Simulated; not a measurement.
Single-point calculation of ZnS

The run: single-point calculation of ZnS (16 atoms in the cell). Method and program: DFT PBE, scalar-relativistic, plane waves, PAW, no spin polarisation.

The structure derives from an entry of the Crystallography Open Database. It belongs to a series of runs on one base structure; here: the relaxed cell repeated 4 times.

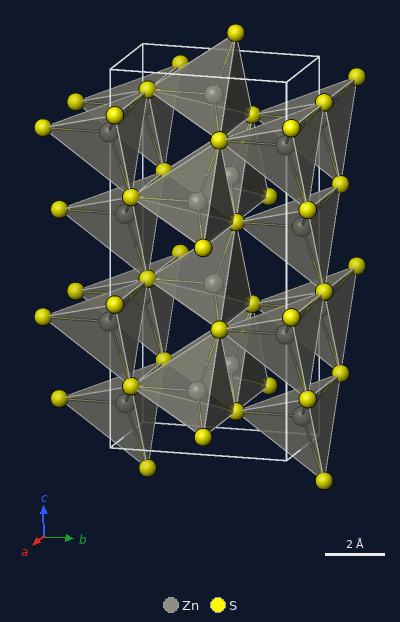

*The structure (polyhedral view of the cell of the calculation, seen slightly off an axis; polyhedra are completed across the faces of the cell).*

Input
```yaml
crystal:
  lattice:
    - [1.9227464936, -3.330294617, 0.0]
    - [0.0, 0.0, -6.3053333075]
    - [11.5364789615, 6.6605892339, 0.0]
  atoms:
    - { symbol: Zn, position: [0.5, 0.9947802099, 0.0833333333] }
    - { symbol: Zn, position: [0.0, 0.9947802099, 0.3333333333] }
    - { symbol: Zn, position: [0.5, 0.9947802099, 0.5833333333] }
    - { symbol: Zn, position: [0.0, 0.9947802099, 0.8333333333] }
    - { symbol: Zn, position: [0.0, 0.4947802099, 0.1666666667] }
    - { symbol: Zn, position: [0.5, 0.4947802099, 0.4166666667] }
    - { symbol: Zn, position: [0.0, 0.4947802099, 0.6666666667] }
    - { symbol: Zn, position: [0.5, 0.4947802099, 0.9166666667] }
    - { symbol: S, position: [0.5, 0.6202197901, 0.0833333333] }
    - { symbol: S, position: [0.0, 0.6202197901, 0.3333333333] }
    - { symbol: S, position: [0.5, 0.6202197901, 0.5833333333] }
    - { symbol: S, position: [0.0, 0.6202197901, 0.8333333333] }
    - { symbol: S, position: [0.0, 0.1202197901, 0.1666666667] }
    - { symbol: S, position: [0.5, 0.1202197901, 0.4166666667] }
    - { symbol: S, position: [0.0, 0.1202197901, 0.6666666667] }
    - { symbol: S, position: [0.5, 0.1202197901, 0.9166666667] }
basis:
  ecutwfc: 420
kpoints:
  mp_grid: { grid: [7, 4, 2] }
hamiltonian:
  xc: pbe
scf:
  occupations: { method: gaussian, width: 0.05 }
output:
  forces: true
  stress: true
  eigenvalues: true
  write_density: true
  write_potential: true
  elf: true
  volumetric_format: npy
```

Machine: 2 threads of Intel Xeon @ 2.50GHz (Skylake/Cascade Lake), 192 GiB of memory available, shared host.

Launched with:
```bash
dft run input.yaml --threads 2 --pin off --max-ram 5120MiB --backend cpu --events-out ev --progress --plain --runs-dir out
```

The program's output
```
Engine: dft, x86_64-unknown-linux-gnu
Pseudopotentials: kind: paw
Pseudopotential: Zn, paw, valence charge 12, recommended cutoff 420 eV (normal), Zn.paw
Pseudopotential: S, paw, valence charge 6, recommended cutoff 420 eV (normal), S.paw
Functional definition: PBE
  parameter kappa = 0.804
  parameter beta = 0.06672455060314922
  exchange = pbe_x(kappa = kappa, mu = beta*pi^2/3)
  correlation = pbe_c(beta = beta)
Crystal: 16 atoms, lattice volume = 323.000 Å³
Basis set: ecut = 420 eV, 6361 PW (Γ), exchange–correlation on 54×90×180 points (8 copies of the dense FFT grid, shifted against one another)
Bands: 88, of which v1, the nominal top of the filled ones, is band 72 counted from 1 (71 counted from 0)
Symmetry: 16 space group operations
Space group: P63mc (ITA 186), of the structure as read, at distance tolerance 6.9e-5 Å
k-points: 24 of 56 (time reversal used)
Non-local potential: Zn, projectors of the file, l = 0: 2, l = 1: 2, l = 2: 3, l = 3: 1
Non-local potential: S, projectors of the file, l = 0: 2, l = 1: 2, l = 2: 2
PAW form: soft (Blöchl's): semilocal exchange-correlation on the pseudo side does not see the compensation charge
PAW one-centre angular grid: Zn, 590 points (default); XC on 64 Gauss nodes
PAW one-centre angular grid: S, 110 points (default); XC on 64 Gauss nodes
Initial density: superposition of atomic densities (neutral atoms: chi_scale 0, normalization atom), corrected by the library's trained network
Initial wavefunctions: pseudopotential atomic-orbital guess
Functional: x = pbe(κ = 0.804, μ = 0.2195149727645171), c = pbe(β = 0.06672455060314922)
SCF iter   1: F=—  HF=-33781.825547 eV  |F-HF|=—  |Δ(HF+E_count)|=         —  Δρ=5.20e-4  dr2=1.03e-3  ethr=1.77e-3  ⟨swp⟩=9.0  Hψ=9184  notcnv=0  defer=13
preconditioner: auto → Resta (q_TF=auto, 2.385 Å⁻¹)  ε∞=6.5  [insulator: Δε(μ)=2.073 eV  Ē_g=10.530 eV  σ=0.050 eV  W_gap=1.00  n_scr=80 (ndim 8)  ℏωp=24.8 eV  f_vac=0.042  D(μ)=0.00/eV (n_scr^D=0)  ε∞_Penn≈6.5]
SCF iter   2: F=—  HF=-33781.827845 eV  |F-HF|=—  |Δ(HF+E_count)|=   2.30e-3  Δρ=4.20e-4  dr2=4.67e-4  ethr=7.16e-7  ⟨swp⟩=2.8  Hψ=4805  notcnv=0  defer=28
SCF iter   3: F=—  HF=-33781.828173 eV  |F-HF|=—  |Δ(HF+E_count)|=   3.28e-4  Δρ=1.84e-4  dr2=7.23e-5  ethr=3.24e-7  ⟨swp⟩=2.0  Hψ=3557  notcnv=0  defer=28
SCF iter   4: F=—  HF=-33781.828017 eV  |F-HF|=—  |Δ(HF+E_count)|=   1.56e-4  Δρ=6.43e-5  dr2=1.33e-5  ethr=5.02e-8  ⟨swp⟩=2.0  Hψ=3556  notcnv=0  defer=28
SCF iter   5: F=—  HF=-33781.828013 eV  |F-HF|=—  |Δ(HF+E_count)|=   3.97e-6  Δρ=2.64e-5  dr2=2.29e-6  ethr=9.21e-9  ⟨swp⟩=2.7  Hψ=3468  notcnv=0  defer=28
SCF iter   6: F=—  HF=-33781.828016 eV  |F-HF|=—  |Δ(HF+E_count)|=   2.95e-6  Δρ=1.03e-5  dr2=3.08e-7  ethr=1.59e-9  ⟨swp⟩=2.0  Hψ=3635  notcnv=0  defer=28
SCF iter   7: F=-33781.828016 eV  HF=-33781.828016 eV  |F-HF|=2.33e-10  |Δ(HF+E_count)|=   2.07e-7  Δρ=3.45e-6  dr2=2.92e-8  ethr=6.94e-11  ⟨swp⟩=13.9  Hψ=14891  notcnv=0
SCF 1 converged in 7 iterations: F = -33781.828016 eV  dr2 = 2.92e-8
  greatest PAW one-centre occupation: 0.984 electrons in one spin orbital (limit 2), on the Zn atom at site 7 (counted from 0), in its partial waves of l = 2
SCF converged after 7 iterations
Free energy (F): -33781.828016 eV
Harris-Foulkes:  -33781.828016 eV  (|F-HF|=2.33e-10)
Internal energy: -33781.828016 eV  (E = F + TS)
E sigma→0 (E₀):  -33781.828016 eV
Fermi energy:    6.547722 eV
--- Per-component energies (eV) ---
  E_band       = 9.301570
  E_kinetic    = 1902.499954
  E_local      = -16471.802860  (includes V_loc(G=0)·N_el)
  E_nonlocal   = 5143.796707
  E_hartree    = 6885.549415
  E_xc         = -1872.787182
  E_vxc        = -1113.196869  (∫ρ·V_xc dr)
  E_paw        = -19430.623281  (= ΣΔE_a)
  E_vpaw       = -3223.087965  (= ΣTr[D̂ρ^β])
  E_aug_tail   = -0.002821  (compensation charges beyond the density's cutoff)
  E_ewald      = -9938.457947
  E_smearing   = -0.000000  (= −TS)
  E_closure    = 0.000000  (closes the sum)
  Σ components = -33781.828016   (vs F -33781.828016, Δ=0.00e0)
--- Forces (eV/Å), atoms counted from 1 ---
  atom   1  Zn    -0.00017317    -0.00009998     0.00072805
  atom   2  Zn    -0.00017317    -0.00009998     0.00072805
  atom   3  Zn    -0.00017317    -0.00009998     0.00072805
  atom   4  Zn    -0.00017317    -0.00009998     0.00072805
  atom   5  Zn     0.00017317     0.00009998     0.00072805
  atom   6  Zn     0.00017317     0.00009998     0.00072805
  atom   7  Zn     0.00017317     0.00009998     0.00072805
  atom   8  Zn     0.00017317     0.00009998     0.00072805
  atom   9  S     -0.00011712    -0.00006762    -0.00072693
  atom  10  S     -0.00011712    -0.00006762    -0.00072693
  atom  11  S     -0.00011712    -0.00006762    -0.00072693
  atom  12  S     -0.00011712    -0.00006762    -0.00072693
  atom  13  S      0.00011712     0.00006762    -0.00072693
  atom  14  S      0.00011712     0.00006762    -0.00072693
  atom  15  S      0.00011712     0.00006762    -0.00072693
  atom  16  S      0.00011712     0.00006762    -0.00072693
  max |Σ_I F_I| component: 8.99e-6 eV/Å
--- Stress (GPa, compression-positive) ---
       -0.013875      -0.003293       0.000000
       -0.003293      -0.010072       0.000000
        0.000000       0.000000      -0.009465
  P = ⅓ Tr σ = -0.0111 GPa (-0.111 kbar)
--- Band table (eV; the first three rows and the last of 24) ---
  k-point 0: bands = ["-7.5002", "-7.1316", "-7.1316", "-6.6213", "-6.6101", "-6.4262", "-6.4262", "-6.3138", "-0.7442", "-0.7387", "-0.7387", "-0.7325", "-0.7325", "-0.7139", "-0.6825", "-0.6825", "-0.6718", "-0.6718", "-0.6542", "-0.6542", "-0.6332", "-0.5843", "-0.5843", "-0.5543", "-0.5543", "-0.5078", "-0.4941", "-0.4500", "-0.3853", "-0.3562", "-0.3562", "-0.3208", "-0.3208", "-0.3131", "-0.3131", "-0.3030", "-0.3030", "-0.2524", "-0.2409", "-0.2409", "-0.2263", "-0.2263", "-0.2070", "-0.1174", "-0.1168", "-0.0890", "-0.0110", "-0.0110", "0.3438", "0.7998", "0.8245", "0.8245", "1.4954", "2.3654", "2.6396", "2.6396", "3.3376", "3.3376", "3.3669", "3.9031", "3.9468", "3.9468", "4.6530", "4.6530", "4.6605", "4.8989", "4.8989", "5.0761", "5.0761", "5.4344", "5.5082", "5.5082", "7.5864", "8.5557", "9.1873", "9.2981", "9.2981", "9.5943", "9.5943", "9.6796", "10.6391", "11.3625", "11.3625", "11.8132", "11.8132", "12.0299", "12.0299", "12.0714"]
  k-point 1: bands = ["-7.3999", "-7.3999", "-6.8014", "-6.8014", "-6.5547", "-6.5547", "-6.3246", "-6.3246", "-0.7411", "-0.7411", "-0.7208", "-0.7208", "-0.7199", "-0.7199", "-0.7130", "-0.7130", "-0.6421", "-0.6421", "-0.6418", "-0.6418", "-0.6258", "-0.6258", "-0.6180", "-0.6180", "-0.4802", "-0.4802", "-0.4629", "-0.4629", "-0.4094", "-0.4094", "-0.3259", "-0.3259", "-0.3135", "-0.3135", "-0.3012", "-0.3012", "-0.2860", "-0.2860", "-0.2724", "-0.2724", "-0.2364", "-0.2364", "-0.2139", "-0.2139", "-0.0555", "-0.0555", "0.0559", "0.0559", "0.4885", "0.4885", "0.8914", "0.8914", "1.9138", "1.9138", "2.3549", "2.3549", "3.5293", "3.5293", "3.9014", "3.9014", "4.2899", "4.2899", "4.4245", "4.4245", "4.6479", "4.6479", "4.7795", "4.7795", "5.3044", "5.3044", "5.3828", "5.3828", "8.3652", "8.3652", "9.2254", "9.2254", "9.3035", "9.3035", "9.6521", "9.6521", "10.9146", "10.9146", "11.3988", "11.3988", "12.0936", "12.0936", "12.3136", "12.3136"]
  k-point 2: bands = ["-7.3869", "-7.0370", "-7.0370", "-6.7610", "-6.5725", "-6.5389", "-6.5389", "-6.3542", "-0.7494", "-0.7494", "-0.7480", "-0.7281", "-0.7245", "-0.7245", "-0.6868", "-0.6868", "-0.6693", "-0.6693", "-0.6568", "-0.6568", "-0.6115", "-0.6075", "-0.5981", "-0.5981", "-0.5738", "-0.5738", "-0.4981", "-0.4775", "-0.4767", "-0.4729", "-0.4729", "-0.3794", "-0.3151", "-0.3151", "-0.2999", "-0.2999", "-0.2919", "-0.2919", "-0.2493", "-0.2487", "-0.2486", "-0.2380", "-0.2380", "-0.2194", "-0.1742", "-0.1742", "-0.1061", "-0.0795", "0.6553", "1.1944", "1.2351", "1.3836", "1.3836", "2.7968", "2.7968", "2.9762", "3.1051", "3.1051", "3.5360", "4.0943", "4.0943", "4.1638", "4.3520", "4.4420", "4.7178", "4.7178", "4.7692", "4.7692", "4.8873", "4.8873", "5.3727", "5.3727", "8.4832", "8.7035", "8.9666", "9.2341", "9.2341", "9.3074", "9.8725", "9.8725", "11.1856", "11.3510", "11.3510", "11.4167", "11.6184", "11.6184", "11.7559", "11.9077"]
  k-point 23: bands = ["-6.5345", "-6.5345", "-6.5345", "-6.5345", "-6.4242", "-6.4242", "-6.4242", "-6.4242", "-0.7071", "-0.7071", "-0.7071", "-0.7071", "-0.6695", "-0.6695", "-0.6695", "-0.6695", "-0.5591", "-0.5591", "-0.5591", "-0.5591", "-0.5504", "-0.5504", "-0.5504", "-0.5504", "-0.4869", "-0.4869", "-0.4869", "-0.4869", "-0.4236", "-0.4236", "-0.4236", "-0.4236", "-0.2662", "-0.2662", "-0.2662", "-0.2662", "-0.2564", "-0.2564", "-0.2564", "-0.2564", "-0.1709", "-0.1709", "-0.1709", "-0.1709", "-0.0340", "-0.0340", "-0.0340", "-0.0340", "0.8413", "0.8413", "0.8413", "0.8413", "1.2243", "1.2243", "1.2243", "1.2243", "3.2077", "3.2077", "3.2077", "3.2077", "3.7206", "3.7206", "3.7206", "3.7206", "4.0585", "4.0585", "4.0585", "4.0585", "4.1426", "4.1426", "4.1426", "4.1426", "9.4515", "9.4515", "9.4515", "9.4515", "9.6060", "9.6060", "9.6060", "9.6060", "11.0600", "11.0600", "11.0600", "11.0600", "11.3040", "11.3040", "11.3040", "11.3040"]
```

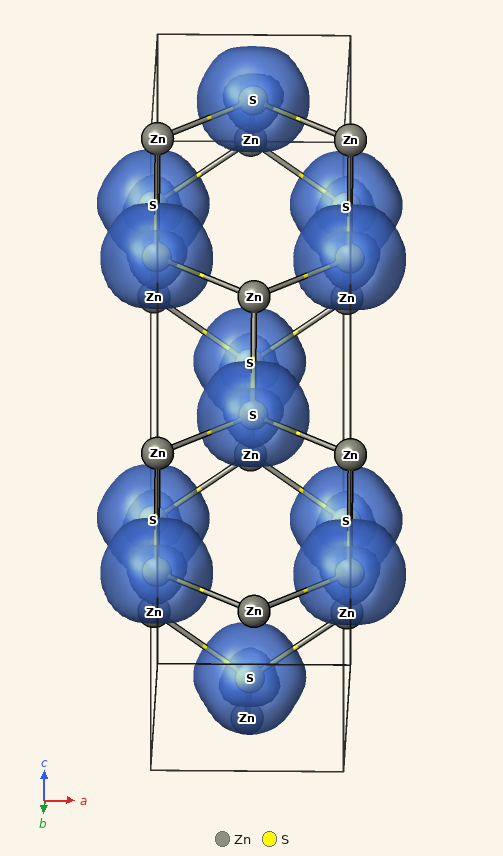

*Isosurface of the electron localisation function at 0.75 (blue), seen at an oblique angle. Core shells and regions of very low density are left out. Sticks mark near contacts. The outline is the calculation cell.*

Profiles from the grid: Zn–S (2.36 Å): the ELF is about 0.55 at the midpoint. The plotted fields are those of the smooth pseudo-waves, so they aren't physical inside the PAW spheres.

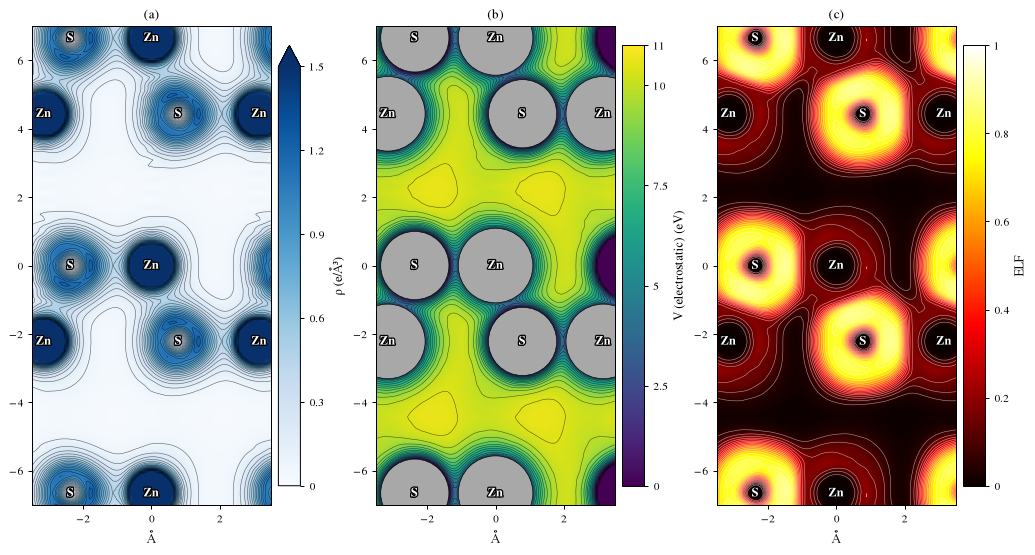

*(a) valence charge density (pseudo); (b) electrostatic potential (local pseudopotential plus Hartree) felt by an electron; (c) electron localisation function on the (100) plane of the calculation cell. Grey discs, where drawn, cover atomic cores.*

The section cuts through Zn and S sites. Zn–S (2.36 Å): ρ at the midpoint is about 0.47 e/Å³; the ELF is about 0.55 at the midpoint. The density dies away to nearly zero in the voids. Outside the cores the potential energy rises away from the atoms and is highest about 2.2 Å from the nearest atoms; outside the discs it spans about 10 eV, and its zero is arbitrary.

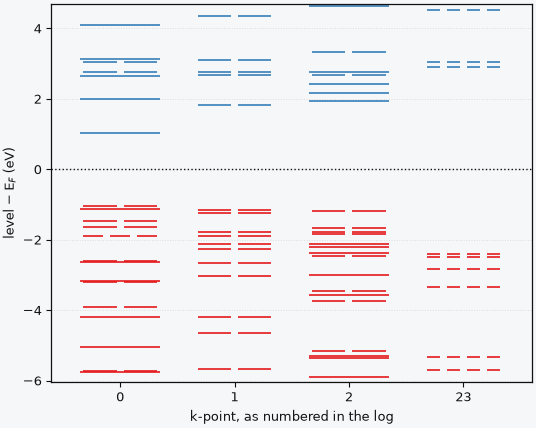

*Kohn–Sham levels near the Fermi level (dotted) at the few k-points that the log prints; levels within 0.02 eV of each other stand side by side.*

Among these points the highest filled and lowest empty levels are 2.08 eV apart, which is the gap on the mesh.

Results in brief

- outcome: converged
- space group (tolerance 0.01 Å): P6₃mc (186)
- electrons treated: 144
- free energy: −33781.8280 eV
- Fermi energy: 6.548 eV
- gap on the k-point mesh: 2.08 eV
- pressure: −0.01 GPa
- largest force (length of the vector): 0.001 eV/Å
- wall time: 52 s (CPU time 100 s)
- peak memory: 0.92 GiB
